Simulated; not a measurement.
## ZnO: single-point calculation (part 2 of 2)

ZnO (slab, 12 atoms in the cell); DFT r2SCAN, scalar-relativistic, plane waves, PAW, no spin polarisation; cutoff 500 eV, 9×9×1 k-mesh, Gaussian smearing of 0.05 eV. The structure derives from an entry of the Crystallography Open Database. It belongs to a series of runs on one base structure; here: functional: r2scan.

Geometry of the input (Å; fractional positions):
```
3.2795  0.0000  0.0000
-1.6397  2.8401  0.0000
0.0000  0.0000  28.8728
O  0.3333  0.6667  0.2598
Zn 0.6667  0.3333  0.2819
O  0.6667  0.3333  0.3514
Zn 0.3333  0.6667  0.3736
O  0.3333  0.6667  0.4431
Zn 0.6667  0.3333  0.4653
O  0.6667  0.3333  0.5347
Zn 0.3333  0.6667  0.5569
O  0.3333  0.6667  0.6264
Zn 0.6667  0.3333  0.6486
O  0.6667  0.3333  0.7181
Zn 0.3333  0.6667  0.7402
```

```
WARN: The output density's exchange-correlation potential varies sharply where the density is thin. Do not read a vacuum level from v_tot or v_xc, or from such a field of the output density. On a cell that repeats whose density bears no net charge and no dipole along the vacuum's axis use v_es (v_loc + v_h of the components); under efield.dipole_correction with no amplitude use v_es + v_field, which holds any external_charges[].barrier, or the levels of the report's work_function block, which leave it out; under a non-zero efield.amplitude the vacuum is tilted and has no level; on a cell that repeats and bears such a dipole with no correction it is tilted too, and efield.dipole_correction with no amplitude gives each side of its ramp a level where efield: is served; in a cell that repeats whose density bears a net charge (total_charge, or a fill off its count) it is curved and has none; of a slab under crystal.periodic whose density bears no net charge use v_es, which has a level on each side, short of where the two are joined; of another it falls or rises all the way out and has none; of a slab beside external_charges read slab_vacuum_level instead, which it has where they leave it neutral. The grid or the basis barely resolves most such structure, and the values can differ between equally converged runs; as a rule a tighter scf.convergence.dr2_threshold does not remove it. Where the density itself ripples (under the LDA too) a higher basis.ecutwfc lessens it. The files hold the spikes' plane waves up to the density's cutoff. Files: v_tot_of_output_density and the like, and their columns of v_z.tsv (output.write_potential); v_xc_of_output_density and the like, and their columns of v_comp_z.tsv (output.write_potential_components). Measured: with its Gaussian average of σ = 0.25 Å subtracted twice, the exchange-correlation potential is over 0.1 eV at 1129 of the grid points where the equally averaged density (valence and model cores) is under 1e-3 e/Å³, and 0.503 eV at the most among them, at an averaged density of 1.0e-8 e/Å³. The input density's (outcome.potential() and, of a run that writes arrays, v_tot and v_xc) is over 0.1 eV, so measured, at 393 points of its own thin density, 0.676 eV at the most. See output.write_potential in the manual, Limitations
SCF converged after 24 iterations
Free energy (F): -23366.831606 eV
Harris-Foulkes:  -23366.831606 eV  (|F-HF|=1.48e-8)
Internal energy: -23366.825603 eV  (E = F + TS)
E sigma→0 (E₀):  -23366.828605 eV
Entropy (-TS):   -0.006003 eV (-0.500 meV/atom)
Fermi energy:    1.176371 eV
Dipole field:    D = 0.165763 V/Å  (p = 0.246351 e·Å, saw-weighted, corrected)
Work function:   Φ+ = 3.7448 eV   Φ− = 8.5309 eV
Levels:          The Fermi level and band energies are counted from a zero that moves with the ramp; work functions are not
--- Per-component energies (eV) ---
  E_band       = -554.340781
  E_kinetic    = 1826.426051
  E_local      = -125098.388393  (includes V_loc(G=0)·N_el)
  E_nonlocal   = 4021.308834
  E_hartree    = 61151.340589
  E_xc         = -1173.421755
  E_vxc        = -941.337034  (∫ρ·V_xc dr)
  E_paw        = -12081.987264  (= ΣΔE_a)
  E_vpaw       = -2720.985216  (= ΣTr[D̂ρ^β])
  E_aug_tail   = 0.005586  (compensation charges beyond the density's cutoff)
  E_vtau       = 57.846867  (kinetic-family band-sum trace: ∫τ·v_τ [+ j·A + Jᵃ·Aᵃ] dr)
  E_efield     = 0.020418  (sawtooth field / dipole correction)
  E_vefield    = -1.868661  (∫n·V_field dr)
  E_ewald      = 47989.157687
  E_core_change = -1.287358  (= ΣΔE_core)
  E_smearing   = -0.006003  (= −TS)
  E_closure    = 0.000000  (closes the sum)
  Σ components = -23366.831606   (vs F -23366.831606, Δ=0.00e0)
--- Forces (eV/Å), atoms counted from 1 ---
  atom   1  O     -0.00000000     0.00000000     1.49465226
  atom   2  Zn     0.00000000     0.00000000    -1.38752395
  atom   3  O      0.00000000    -0.00000000     0.52289760
  atom   4  Zn     0.00000000    -0.00000000    -0.44670773
  atom   5  O      0.00000000     0.00000000     0.37887985
  atom   6  Zn     0.00000000     0.00000000    -0.38690177
  atom   7  O      0.00000000    -0.00000000     0.39686682
  atom   8  Zn     0.00000000    -0.00000000    -0.43140333
  atom   9  O     -0.00000000     0.00000000     0.43609157
  atom  10  Zn     0.00000000     0.00000000    -0.60772209
  atom  11  O      0.00000000    -0.00000000     0.82269174
  atom  12  Zn     0.00000000    -0.00000000    -0.79177474
  max |Σ_I F_I| component: 4.62e-5 eV/Å
--- Stress (GPa, compression-positive) ---
       -4.736432       0.000000       0.000000
        0.000000      -4.736432       0.000000
        0.000000       0.000000      -2.453781
  P = ⅓ Tr σ = -3.9755 GPa (-39.755 kbar)
--- Band table (eV; the first three rows and the last of 12) ---
  k-point 0: bands = ["-19.6260", "-18.7931", "-18.2353", "-17.7567", "-17.2707", "-16.1070", "-6.9308", "-6.9308", "-6.8938", "-6.0392", "-6.0289", "-6.0289", "-5.9683", "-5.9683", "-5.4437", "-5.4025", "-5.4025", "-5.0021", "-4.9640", "-4.9640", "-4.9199", "-4.9199", "-4.8866", "-4.5091", "-4.4845", "-4.4845", "-4.3196", "-4.3196", "-4.0985", "-4.0985", "-3.8285", "-3.8285", "-3.5102", "-3.3912", "-3.3912", "-3.2375", "-3.1376", "-3.1376", "-2.3733", "-1.6370", "-1.6370", "-1.4859", "-0.7520", "-0.7520", "-0.5594", "-0.1736", "-0.1736", "0.1911", "0.3106", "0.3106", "0.7947", "0.7947", "0.9681", "1.5777", "1.5777", "2.1736", "3.2223", "4.0421", "4.6563", "5.4638", "5.7169", "6.7043", "7.4605", "9.0807", "9.6851", "10.1795"]
  k-point 1: bands = ["-19.5786", "-18.7470", "-18.1901", "-17.7123", "-17.2294", "-16.0655", "-6.9631", "-6.8876", "-6.8406", "-6.0599", "-6.0222", "-6.0047", "-5.9643", "-5.9441", "-5.4465", "-5.3902", "-5.3557", "-5.0281", "-4.9661", "-4.9622", "-4.9216", "-4.8730", "-4.7973", "-4.5162", "-4.4486", "-4.4378", "-4.3215", "-4.3120", "-4.0975", "-4.0475", "-3.8302", "-3.8302", "-3.5098", "-3.3966", "-3.3931", "-3.2610", "-3.1396", "-3.0560", "-2.4222", "-2.0317", "-1.7670", "-1.4691", "-1.1683", "-0.8789", "-0.6960", "-0.3697", "-0.2982", "-0.1253", "0.1885", "0.3131", "0.5497", "0.6793", "1.0952", "1.1499", "1.4631", "2.6371", "3.6416", "4.4317", "5.0322", "5.7920", "6.1042", "7.1184", "7.6690", "9.1525", "9.8215", "10.3085"]
  k-point 2: bands = ["-19.4567", "-18.6283", "-18.0736", "-17.5978", "-17.1232", "-15.9589", "-7.0177", "-6.7788", "-6.6991", "-6.1202", "-6.0554", "-5.9758", "-5.8562", "-5.8373", "-5.5102", "-5.2895", "-5.2345", "-5.0864", "-4.9975", "-4.9627", "-4.8174", "-4.7515", "-4.6606", "-4.5322", "-4.3358", "-4.3202", "-4.3146", "-4.2430", "-4.0636", "-3.9127", "-3.8301", "-3.8262", "-3.5429", "-3.3972", "-3.3898", "-3.3134", "-3.1414", "-3.1169", "-2.8165", "-2.2181", "-2.1017", "-2.0880", "-1.5598", "-1.3326", "-1.2052", "-0.8708", "-0.6971", "-0.6183", "-0.1607", "-0.1245", "0.3842", "0.3900", "1.0810", "1.1466", "1.1710", "3.6122", "4.5523", "5.3125", "5.8210", "6.5428", "7.0293", "7.9077", "8.2313", "9.2360", "9.6029", "10.0715"]
  k-point 11: bands = ["-19.1550", "-18.3343", "-17.7849", "-17.3132", "-16.8601", "-15.6961", "-6.7762", "-6.4628", "-6.2287", "-5.9669", "-5.9536", "-5.8116", "-5.8055", "-5.3514", "-5.2039", "-5.1735", "-5.1376", "-5.0083", "-4.8307", "-4.7119", "-4.5851", "-4.5115", "-4.3887", "-4.3794", "-4.3261", "-4.2871", "-4.2310", "-4.0352", "-4.0168", "-3.9007", "-3.8481", "-3.8297", "-3.6460", "-3.6071", "-3.4650", "-3.4609", "-3.2708", "-3.2671", "-3.2111", "-3.1148", "-2.9653", "-2.8285", "-2.5442", "-2.4905", "-2.4459", "-2.0927", "-1.9566", "-1.7131", "-1.3300", "-1.1598", "-0.6998", "-0.5225", "-0.1267", "0.9112", "4.0644", "6.4001", "7.2726", "7.7625", "7.8879", "8.4195", "8.4727", "8.9266", "8.9701", "9.0552", "9.4000", "9.5011"]
```

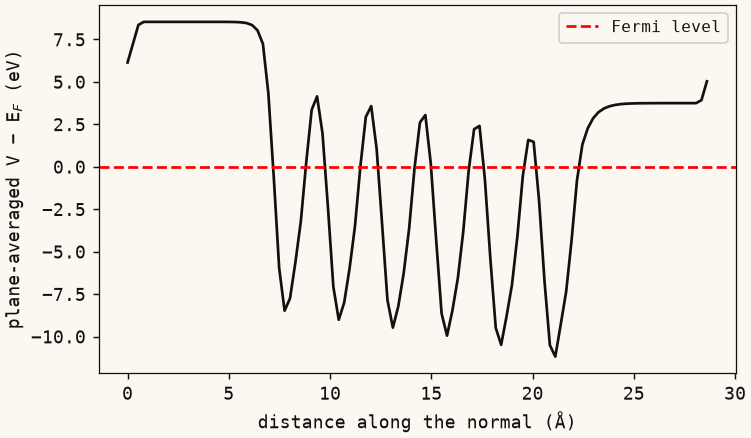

Plane average of the electrostatic potential energy of an electron across the cell, from the Fermi level. The vacuum level lies 3.74 eV above the Fermi level on the upper side and 8.53 eV on the lower.

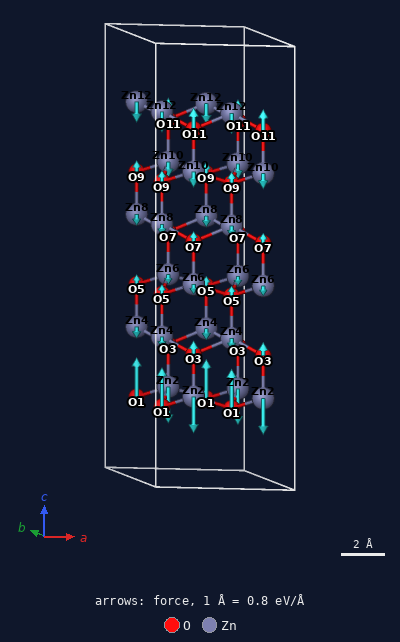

Forces on the atoms as teal arrows (ball-and-stick view of the 2 × 2 repeat of the cell, with the vacuum cut short, seen slightly off an axis; atoms are numbered from 1 in the order of the input). The largest act on O1 (1.49 eV/Å); Zn2 (1.39 eV/Å); O11 (0.82 eV/Å); Zn12 (0.79 eV/Å), among others. The geometry is not a stationary point of this energy.

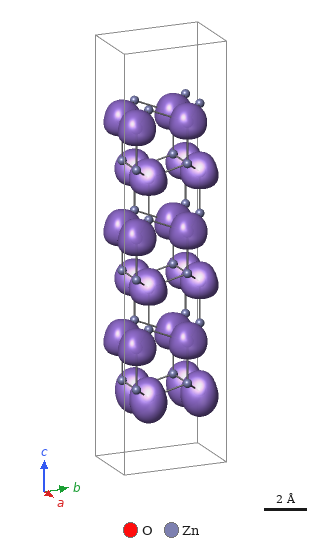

Isosurface of the ELF at 0.6 (purple), seen slightly off an axis. Only the valence region is drawn (cores and ρ < 0.01 e/Å³ removed). Sticks mark near contacts. Along the contacts the grid gives the following. Zn–O (2.00 Å): the ELF is about 0.25 at the midpoint; a polar contact without a shared pair, in a metal. The fields are those of the smooth PAW valence density.

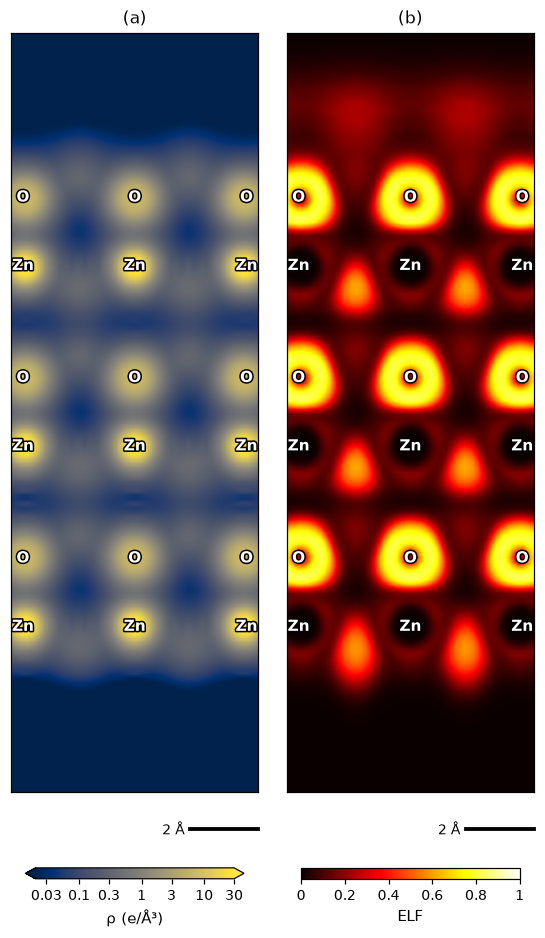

(a) valence pseudo-density; (b) ELF on the (100) plane of the calculation cell, a cut from vacuum to vacuum. Atoms in the plane: Zn and O. Zn–O (2.01 Å): ρ is about 0.54 e/Å³ halfway; the ELF is about 0.25 at the midpoint; no shared pair; the contact is polar. The density dies away to nearly zero in the vacuum.

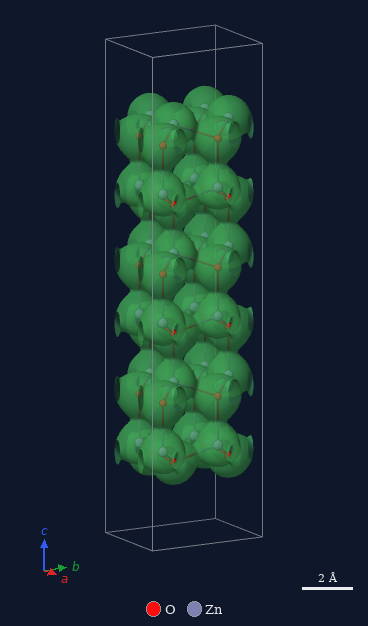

Isosurface of the valence pseudo-density at 0.4 e/Å³ (green), seen slightly off an axis. Sticks mark near contacts. At this value the density is joined into sheets; it holds about 85 % of the electrons treated as valence. On the grid the lowest density along these lines, outside the cores, is 0.55 e/Å³ (Zn–O, 2.00 Å).

Time and hardware: the r2SCAN single point behind this (12 atoms in its input) took 1.8 min of wall time on one thread of Arm Neoverse V2, with a peak memory of 0.94 GiB. Command: `dft run input.yaml --threads 1 --pin off --max-ram 2560MiB --backend cpu --events-out ev --progress --plain --runs-dir out`. The host was shared, so the time is rough. The program was a development build.
